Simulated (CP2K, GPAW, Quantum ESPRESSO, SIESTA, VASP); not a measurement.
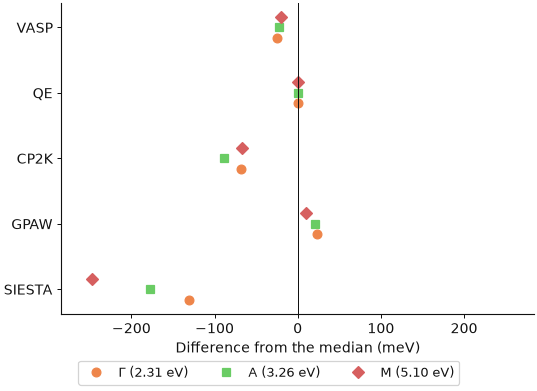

Direct gap at each named k point, for Al2O3, space group P-3m1 (No. 164), 5 atoms in the cell; a = 3.017 Å, c = 7.575 Å (hexagonal axes). Five programs ran PBE (no spin polarisation, no spin-orbit coupling) on the same cell and 10×10×4 k mesh. The plot shows each result less the median of the plane-wave runs, which the legend gives.

Q: What spread should one expect between these programs?

A: The plane-wave programs (VASP, Quantum ESPRESSO and GPAW) agree within 48 meV at these points. SIESTA departs by up to −247 meV (at M) and CP2K departs by up to −89 meV (at A).

```
         program         kind  valence electrons  Γ (eV)  A (eV)  M (eV)
          SIESTA  local basis                 24   2.180   3.083   4.854
            GPAW  plane waves                 24   2.334   3.281   5.111
            CP2K  local basis                 24   2.243   3.171   5.034
Quantum ESPRESSO  plane waves                 24   2.311   3.260   5.101
            VASP  plane waves                 24   2.286   3.237   5.081
```

Settings. PseudoDojo 0.4 standard (PBE files), DZP (energy shift 0.003 Ry) basis, Fermi-Dirac smearing of 0.05 eV (SIESTA 5.4.2). GPAW PAW data sets (gpaw-data 1.2.1), 800 eV cutoff, Fermi-Dirac smearing of 0.05 eV (GPAW 26.7.0). POTENTIAL_UZH Al GTH-PBE-q3, O GTH-PBE-q6; TZVP-MOLOPT-PBE-GTH basis, Fermi-Dirac smearing of 0.05 eV (CP2K 2026.2). SSSP 1.3 efficiency PBE, 748 eV cutoff, Fermi-Dirac smearing of 0.05 eV (Quantum ESPRESSO). VASP PAW PBE potentials, release 64 (Al, O), 520 eV cutoff, Fermi-Dirac smearing of 0.05 eV (VASP).

LDA, GGA and most meta-GGA functionals understate gaps. The usual form of Al2O3 is corundum. SIESTA and CP2K: the basis of atomic orbitals isn't converged, which shifts gaps and empty levels.

Wall-clock times with 5 atoms in the input: PBE single point in Quantum ESPRESSO, 52 s on 2 MPI ranks. The hosts were shared with other jobs. The version of Quantum ESPRESSO was 7.5.
